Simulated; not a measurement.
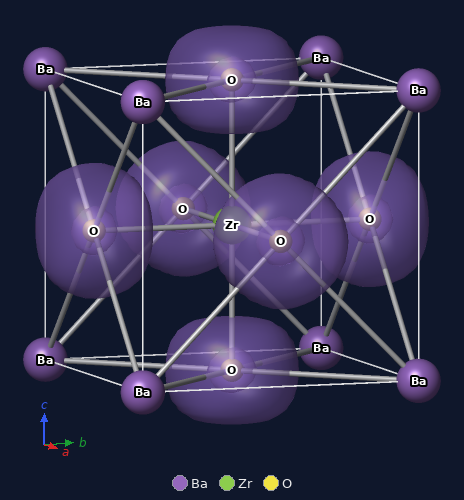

Figure 1: BaZrO$_{3}$. Isosurface of the ELF at 0.65 (purple), seen slightly off an axis. Only the valence region is drawn (cores and ρ < 0.01 e/Å³ removed). Sticks mark near contacts.

Space group Pm-3m; computed pressure about 4 GPa in this cell.

All numbers below come from DFT, LDA, PAW with the program's default frozen-core files, scalar-relativistic; relaxation of cell and atoms.

**What do the ELF domains correspond to?**

The ELF exceeds this value in three regions wrapped around O (the valence shell of each), counted in one cell of 5 atoms. Regions shared between cells count once. Along the contacts the grid gives the following. Zr–O (2.06 Å): the ELF peaks at about 0.85 in the valence shell of O, 0.6 Å from its nucleus, and drops to about 0.20 between the two atoms (no shared electron pair shows on this line). Ba–O (2.91 Å): the ELF is about 0.10 at the midpoint (a closed-shell, largely ionic contact).

The LDA relaxation behind this (5 atoms in its input) took 8.8 s (wall time) on one thread of Arm Neoverse V2, with a peak memory of 0.32 GiB. The host was shared, so the time is rough. The program was a development build.
